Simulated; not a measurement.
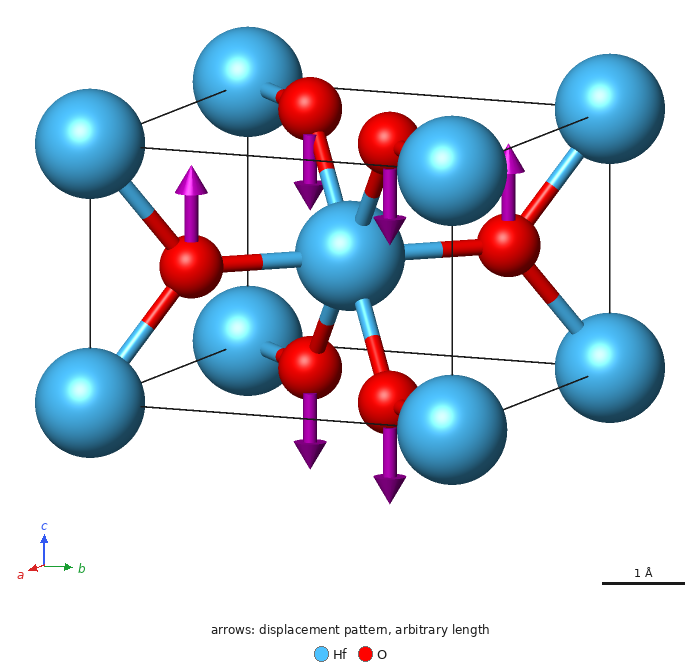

Normal modes of crystalline HfO2, space group P4₂/mnm (No. 136), at the zone centre. The optical levels lie at 96, 127, 213 (×2), 220 (×2), 275, 399, 421, 463 (×2), 485 (×2), 633, 801 cm⁻¹. One mode is drawn. The purple arrows give the relative displacements of the atoms. A ball-and-stick model of the cell of the calculation, seen slightly off an axis.

These are results of an electronic-structure code, DFT r2SCAN, scalar-relativistic, plane waves, PAW, not measurements. Settings: plane-wave cutoff 500 eV; k-point mesh 6 × 6 × 8; occupations gaussian; smearing width 0.05 eV; no spin polarisation.

Frequencies are those without the non-analytic (LO–TO) term.

Question: To which level does it belong?

Answer: The level at 421 cm⁻¹. This is the B₁u mode, optical level 7 of 11, counted from below, silent by symmetry (neither infrared- nor Raman-active). All motion is along c; atoms of one kind move against one another, with no net shift of any sublattice; it stretches short Hf–O bonds (2.09 Å); the kinetic energy is shared as O 98 %, Hf 2 %.

A run of the r2SCAN phonon calculation behind this took 3.2 min on 2 threads of Arm Neoverse V2, with a peak memory of 1.1 GiB. The command was `dft run input.yaml --threads 2 --pin off --max-ram 5120MiB --backend cpu --events-out ev --progress --plain --runs-dir out`. The host was shared, and the program was a development build.
